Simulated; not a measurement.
```
CELL_PARAMETERS angstrom
4.23886 0.00000 0.00000
-2.11943 3.67096 0.00000
0.00000 0.00000 4.41641
ATOMIC_POSITIONS crystal
Ca 0.00000 0.00000 0.00000
Ga 0.33333 0.66667 0.50000
Ga 0.66667 0.33333 0.50000
```

Space group P6/mmm. The cell comes from a database of computed structures, not from a measurement.

Theory: DFT PBE, scalar-relativistic, plane waves, PAW.

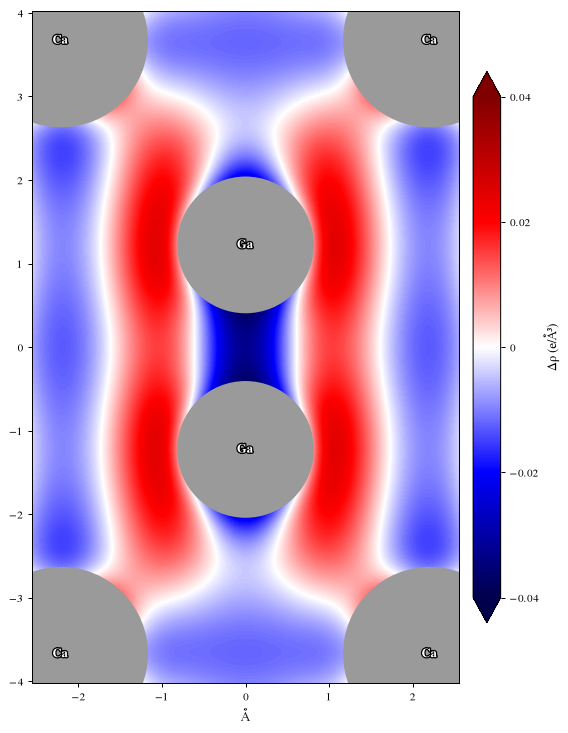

CaGa2. Density of the crystal less the densities of its Ca sublattice and of the rest (Ga), each computed alone with the atoms in place (the rest without spin, the Ca sublattice without): a map on the (110) plane of the conventional cell, with grey discs over the atomic cores. Cores are masked to 1.0 Å (Ca) and 0.8 Å (Ga).

In a PAW calculation such maps are meaningful between the atoms, not at the nuclei.

> How does charge move when the Ca sublattice is put in?

Over the whole cell, outside the masked cores, the largest gain, 0.02 e/Å³, lies 1.1 Å from a gallium nucleus, and the largest loss, 0.04 e/Å³, lies 0.9 Å from a gallium nucleus. About 0.4 e is rearranged for each Ca atom. By Bader's partition Ca carries +1.34 e, so it gives electrons to the rest. Among metals such charges hang on how the charge between the atoms is shared out.

> How much energy binds the Ca sublattice to the rest, with both frozen?

E(crystal) − E(Ca sublattice) − E(rest) is −3.1 eV for each Ca atom (negative: bound). The references are the frozen sublattices, not the elements, so this isn't a formation energy. A moment in a sublattice run without spin would make it less negative.

Run times: 6.6 s (whole crystal), 4.1 s (the rest) and 1.4 s (sublattice Ca), on 2 threads of Intel(R) Xeon(R) 6975P-C (Granite Rapids), on a shared host.
